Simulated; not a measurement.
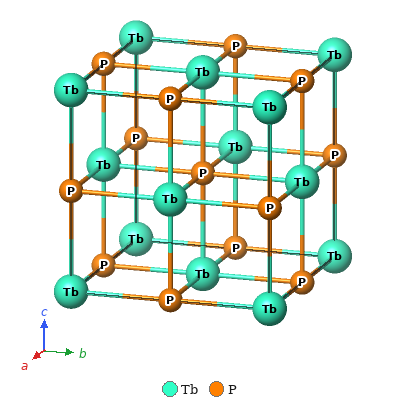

The image is a ball-and-stick drawing of a crystal, viewed slightly off an axis. Lines trace the edges of the conventional unit cell.

Size of the cell: a = 5.69 Å, b = 5.69 Å, c = 5.69 Å, α = 90.00°, β = 90.00°, γ = 90.00°.

**Determine the stoichiometry.**

TbP. The cell holds 4 Tb, 4 P, counting shared atoms by their share.

**To which structure type does it belong?**

Rock salt (NaCl type).

**To which atoms is each P bonded?**

Six Tb in an octahedral arrangement at about 2.8 Å.

The structure was taken from a structure as deposited in the Crystallography Open Database. Earlier steps of the study may have refined or changed the cell and positions. It was run through an electronic-structure code as a DFT input.

Timing: the run behind this (2 atoms in its input) took 38 s of wall time on 2 threads of Intel Xeon Platinum 8488C (Sapphire Rapids), with a peak memory of 0.54 GiB. The host was shared, so the time is rough. The program was a development build.
